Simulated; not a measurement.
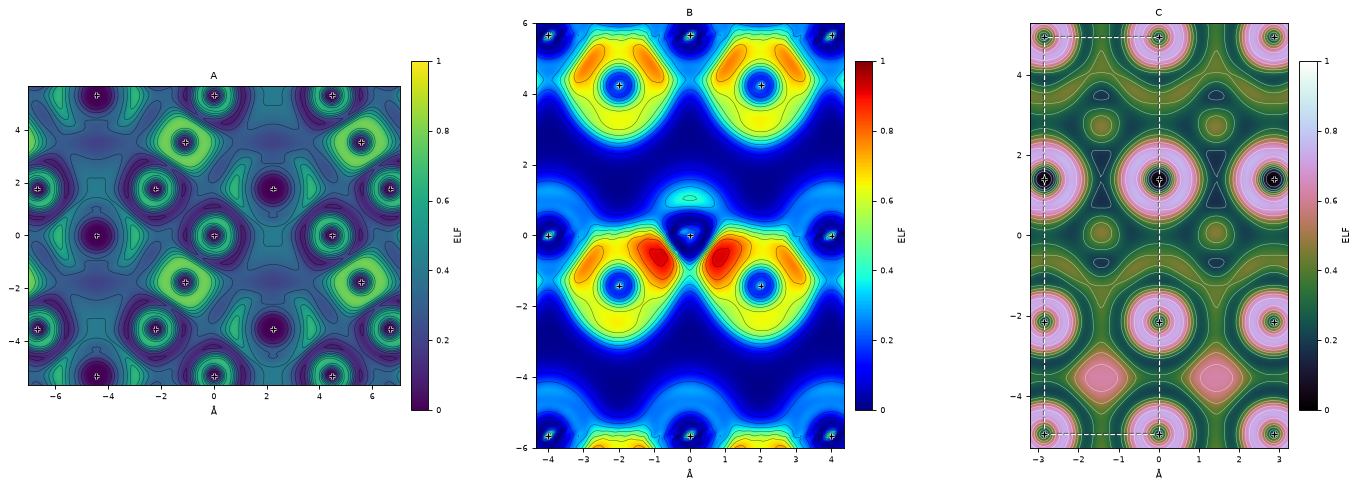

The ELF of 3 systems, each on a plane through atoms (crosses mark nuclei in the plane).

All numbers below come from DFT PBEsol, scalar-relativistic, plane waves, PAW.

System 1: AlGa₃As₄, the (101̄) plane of the calculation cell. Space group Amm2; a generated structure, not necessarily the stable one.

System 2: Ti₂SnC, the (110) plane of the conventional cell. Space group P6₃/mmc; a structure from a database of computed crystals, not necessarily the ambient phase; changed on purpose from its base cell (volume × 0.94, shape and atoms relaxed); computed pressure about 10 GPa in this cell; computed without spin polarisation.

```yaml
crystal:
  lattice:
    - [3.07299, 0.00000, 0.00000]
    - [-1.53650, 2.66129, 0.00000]
    - [0.00000, 0.00000, 13.38020]
  atoms:
    - { symbol: Ti, position: [0.33333, 0.66667, 0.08267] }
    - { symbol: Ti, position: [0.33333, 0.66667, 0.41733] }
    - { symbol: Ti, position: [0.66667, 0.33333, 0.58267] }
    - { symbol: Ti, position: [0.66667, 0.33333, 0.91733] }
    - { symbol: Sn, position: [0.33333, 0.66667, 0.75000] }
    - { symbol: Sn, position: [0.66667, 0.33333, 0.25000] }
    - { symbol: C, position: [0.00000, 0.00000, 0.00000] }
    - { symbol: C, position: [0.00000, 0.00000, 0.50000] }
```

System 3: Re₂C, the (010) plane of the conventional cell. Space group P6₃/mmc; a structure from a database of computed crystals, not necessarily the ambient phase; changed on purpose from its base cell (volume × 1.03, shape and atoms relaxed); computed pressure about −12 GPa in this cell; computed without spin polarisation.

```yaml
crystal:
  lattice:
    - [2.86533, 0.00000, 0.00000]
    - [-1.43266, 2.48144, 0.00000]
    - [0.00000, 0.00000, 9.90149]
  atoms:
    - { symbol: Re, position: [0.33333, 0.66667, 0.60851] }
    - { symbol: Re, position: [0.66667, 0.33333, 0.10851] }
    - { symbol: Re, position: [0.66667, 0.33333, 0.39149] }
    - { symbol: Re, position: [0.33333, 0.66667, 0.89149] }
    - { symbol: C, position: [0.33333, 0.66667, 0.25000] }
    - { symbol: C, position: [0.66667, 0.33333, 0.75000] }
```

> Match each panel to its system.

Panel A is system 2, Ti₂SnC: the plane holds Ti, Sn and C. Ti–C (2.09 Å): the ELF peaks at about 0.75 in the valence shell of C, 0.7 Å from its nucleus, and is about 0.25 at the midpoint. Panel B is system 1, AlGa₃As₄: the plane holds Al, Ga and As. Al–As (2.45 Å): the ELF peaks at about 0.90 between the atoms; a shared electron pair. Panel C is system 3, Re₂C: the plane holds Re and C. Re–Re (2.80 Å): the ELF is about 0.30 at the midpoint.

Timing: 3 timed runs behind this (inputs of 6 to 16 atoms) needed 38 s to 2.2 min of wall time each, on 2 to 4 threads of Arm Neoverse V1 or Intel Xeon at 2.5 GHz (Skylake/Cascade Lake). Launch command of the longest: `dft run input.yaml --threads 2 --pin off --max-ram 5120MiB --backend cpu --events-out ev --progress --plain --runs-dir out`. The hosts were shared with other jobs. The program was a development build.
